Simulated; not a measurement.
**TiZn: 6 runs along one coordinate**

System: TiZn (2 atoms in the cell).
Method: DFT PBEsol, scalar-relativistic, plane waves, PAW, no spin polarisation.

The 6 runs differ only in the geometry, by a strain of the cell at fixed fractional positions. Against run 4, the strain is εyy = η. The structure derives from a Materials Project entry.

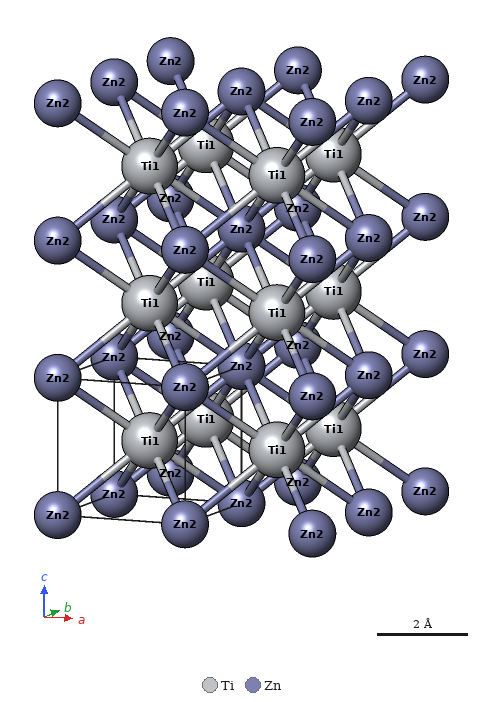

Figure 1. The structure of run 4 (ball-and-stick view of the cell of the calculation, repeated 2 × 2 × 3, seen slightly off an axis; atoms are numbered from 1 in the order of the input).

## Input of run 4
```yaml
crystal:
  lattice:
    - [3.12374757, 0.0, 0.0]
    - [0.0, 3.1393663078, 0.0]
    - [0.0, 0.0, 3.12374757]
  atoms:
    - { symbol: Ti, position: [0.5, 0.5, 0.5] }
    - { symbol: Zn, position: [0.0, 0.0, 0.0] }
basis:
  ecutwfc: 420
kpoints:
  mp_grid: { grid: [16, 16, 16] }
hamiltonian:
  xc: pbesol
scf:
  occupations: { method: gaussian, width: 0.15 }
output:
  forces: true
  stress: true
  eigenvalues: true
```

Run 3 differs from it as follows:
```diff
-    - [0.0, 3.1393663078, 0.0]
+    - [0.0, 3.0925100943, 0.0]
```

## Results, with one run withheld

```tsv
run	strain parameter η (%)	free energy per atom, from the lowest run given (meV)	pressure (GPa)
1	−2.4876	0.00	−0.34
2	−1.9900	0.11	−0.98
3	−1.4925	?	?
4	0.0000	4.04	−3.35
5	0.9950	7.95	−4.43
6	1.4925	10.34	−4.95
```

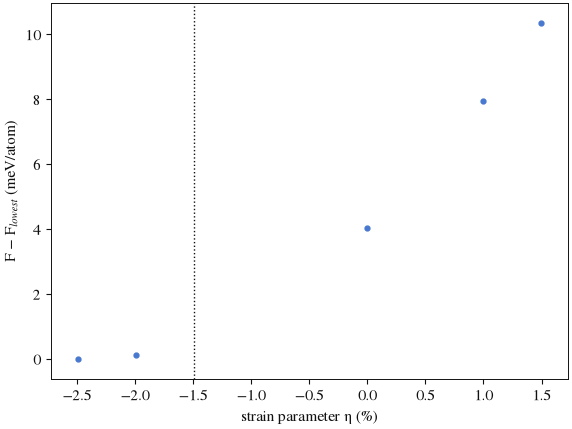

Figure 2. Free energy per atom of the runs given; the dotted line marks run 3.

Fit the runs given and predict run 3.

A cubic polynomial in the coordinate, fitted to the 5 runs given, misses them by under 0.01 meV per atom. With x = η + 0.3980, it reads F = 2.8281 + 2.7925 x + 0.65544 x² − 0.01601 x³ (meV per atom). At run 3 it gives 0.58 meV per atom, and the run itself gives 0.57. The fit has its minimum at η = −2.3838 %.

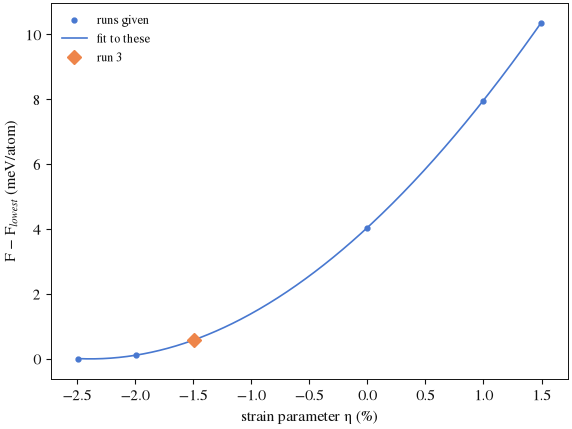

Figure 3. The fit and the withheld run.

## Output, shortened to warnings, some set-up lines, iterations and results (run 3)
```
Basis set: ecut = 420 eV, 611 PW (Γ), exchange–correlation on 48×48×48 points (8 copies of the dense FFT grid, shifted against one another)
Symmetry: 16 space group operations
k-points: 405 of 4096
Initial density: superposition of atomic densities (neutral atoms: chi_scale 0, normalization atom), corrected by the library's trained network
[...]
SCF iter   1: F=—  HF=-5755.237991 eV  |F-HF|=—  |Δ(HF+E_count)|=         —  Δρ=7.00e-3  dr2=1.38e-2  ethr=1.77e-3  ⟨swp⟩=4.9  Hψ=30056  notcnv=0
SCF iter   2: F=—  HF=-5755.235101 eV  |F-HF|=—  |Δ(HF+E_count)|=   2.89e-3  Δρ=3.95e-3  dr2=5.03e-3  ethr=5.77e-5  ⟨swp⟩=1.0  Hψ=9724  notcnv=0
SCF iter   3: F=—  HF=-5755.234275 eV  |F-HF|=—  |Δ(HF+E_count)|=   8.26e-4  Δρ=1.76e-3  dr2=6.38e-4  ethr=2.10e-5  ⟨swp⟩=2.5  Hψ=10712  notcnv=0
SCF iter   4: F=—  HF=-5755.234003 eV  |F-HF|=—  |Δ(HF+E_count)|=   2.73e-4  Δρ=2.95e-4  dr2=1.22e-5  ethr=2.66e-6  ⟨swp⟩=2.0  Hψ=9475  notcnv=0
SCF iter   5: F=—  HF=-5755.234009 eV  |F-HF|=—  |Δ(HF+E_count)|=   6.70e-6  Δρ=4.40e-5  dr2=3.18e-7  ethr=5.09e-8  ⟨swp⟩=2.0  Hψ=9859  notcnv=0
SCF iter   6: F=-5755.234009 eV  HF=-5755.234009 eV  |F-HF|=5.14e-9  |Δ(HF+E_count)|=   5.92e-9  Δρ=4.67e-6  dr2=2.94e-9  ethr=4.17e-10  ⟨swp⟩=5.2  Hψ=28557  notcnv=0
SCF 1 converged in 6 iterations: F = -5755.234009 eV  dr2 = 2.94e-9
SCF converged after 6 iterations
Free energy (F): -5755.234009 eV
Harris-Foulkes:  -5755.234009 eV  (|F-HF|=5.14e-9)
Internal energy: -5755.227071 eV  (E = F + TS)
E sigma→0 (E₀):  -5755.230540 eV
Entropy (-TS):   -0.006938 eV (-3.469 meV/atom)
Fermi energy:    13.082383 eV
--- Per-component energies (eV) ---
  E_band       = -83.471901
  E_kinetic    = 404.351664
  E_local      = -2252.801584  (includes V_loc(G=0)·N_el)
  E_nonlocal   = 617.796253
  E_hartree    = 939.478017
  E_xc         = -234.567053
  E_vxc        = -176.773912  (∫ρ·V_xc dr)
  E_paw        = -2806.589689  (= ΣΔE_a)
  E_vpaw       = -554.999649  (= ΣTr[D̂ρ^β])
  E_aug_tail   = -0.000231  (compensation charges beyond the density's cutoff)
  E_ewald      = -2423.831186
  E_core_change = 0.936739  (= ΣΔE_core)
  E_smearing   = -0.006938  (= −TS)
  E_closure    = -0.000000  (closes the sum)
  Σ components = -5755.234009   (vs F -5755.234009, Δ=0.00e0)
--- Forces (eV/Å), atoms counted from 1 ---
  atom   1  Ti     0.00000000    -0.00000000    -0.00000000
  atom   2  Zn    -0.00000000     0.00000000     0.00000000
  max |Σ_I F_I| component: 3.72e-29 eV/Å
--- Stress (GPa, compression-positive) ---
       -1.721166       0.000000       0.000000
        0.000000      -1.361124       0.000000
        0.000000       0.000000      -1.721166
  P = ⅓ Tr σ = -1.6012 GPa (-16.012 kbar)
```

Timing: 6 timed runs behind this (PBEsol single point; inputs of 2 atoms) needed 3.9 to 4.1 s of wall time each (median 4 s), on one thread (processor not recorded). The program was a development build.
